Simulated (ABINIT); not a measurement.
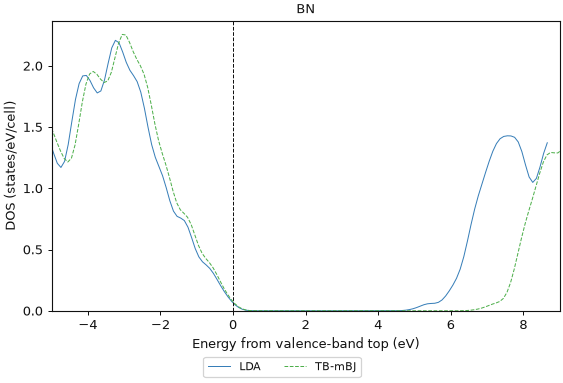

Total densities of states of wurtzite BN, space group P6_3mc, 4 atoms in the cell (a = 2.554 Å, c = 4.227 Å (hexagonal axes)), by two methods on the same cell. The DOS curves are built from the levels of the k mesh with Gaussians 0.55 eV wide, which also blur the band edges; ripples of that width can come from the mesh. Each is counted from its own valence-band top.

### What changes from one method to the other?

LDA gives a gap of 4.97 eV and TB-mBJ gives a gap of 6.83 eV. No single filled peak stands out in both curves.

Settings. LDA: JTH PAW LDA v2.0, no spin polarisation, no spin-orbit coupling, 12×12×6 k mesh, 707 eV cutoff, Fermi-Dirac smearing of 0.05 eV (ABINIT). TB-mBJ: JTH PAW LDA v2.0, no spin polarisation, no spin-orbit coupling, 12×12×6 k mesh, 844 eV cutoff, Fermi-Dirac smearing of 0.05 eV (ABINIT 10.8.3 (patched build)).

Gaps are the smallest over all k points computed. The usual form of BN is layered hexagonal. TB-mBJ: the constant c of TB-mBJ comes from the pseudo density here, which moves gaps by up to 0.3 eV between sets of potentials. TB-mBJ: the PAW data sets were made with another functional. LDA, GGA and most meta-GGA functionals understate gaps. The cell is at −14 GPa in LDA.

Wall-clock times with 4 atoms in the input: LDA band structure, 37 s; TB-mBJ band structure, 6.9 min. They ran on one thread of Arm Neoverse V2. Launch command: `abinit run.abi > log 2>&1`. This isn't a like-for-like benchmark. The hosts were shared with other jobs.
